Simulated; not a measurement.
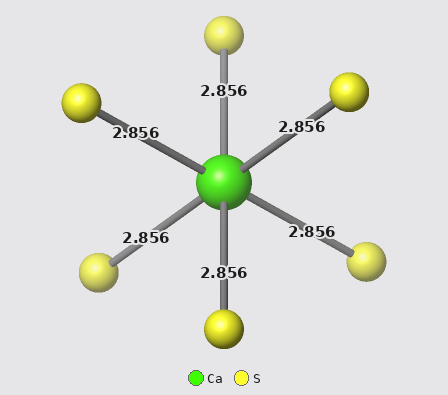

The surroundings of site Ca1 (at 0.000, 0.000, 0.000) in CaS in space group Fm-3m, with bond lengths in Å.

Origin of the cell: the end point of a relaxation with DFT PBE, scalar-relativistic, plane waves, PAW.

```
CELL_PARAMETERS angstrom
5.71180 0.00000 0.00000
0.00000 5.71180 0.00000
0.00000 0.00000 5.71180
ATOMIC_POSITIONS crystal
Ca 0.00000 0.00000 0.00000
S 0.50000 0.00000 0.00000
Ca 0.00000 0.50000 0.50000
S 0.50000 0.50000 0.50000
Ca 0.50000 0.00000 0.50000
S 0.00000 0.00000 0.50000
Ca 0.50000 0.50000 0.00000
S 0.00000 0.50000 0.00000
```

Bond valence s = exp((R0 − d)/b), R0 fitted to published crystal structures with b = 0.37 Å; R0 in Å: Ca2+–S 2.448.

Q: Calculate the bond-valence sum of Ca1 from the bonds drawn.

A: 6 × 0.332 = 1.99 v.u., against a formal valence of 2: a close match.

Q: And over the whole structure?

A:
| site | x, y, z | formal valence | bond-valence sum | difference |
| --- | --- | --- | --- | --- |
| Ca1 | 0.000, 0.000, 0.000 | +2 | 2.00 | 0.00 |
| S1 | 0.500, 0.000, 0.000 | −2 | 2.00 | 0.00 |

These sums include all anions within 5 Å. The global instability index (root mean square of the differences over all atoms) is 0.00 v.u.: little strain. Cells relaxed with PBE tend to have slightly long bonds, which would lower such sums; a cell held at other lengths needn't follow.

The PBE cell relaxation behind this (2 atoms in its input) needed 2.5 s of wall time on one thread of AMD EPYC 9R14 (Zen 4), with a peak memory of 0.37 GiB. The command was `dft run input.yaml --threads 1 --pin off --max-ram 2048MiB --backend cpu --events-out ev --progress --plain --runs-dir out`. The host was shared, so the time is rough. The program was a development build.
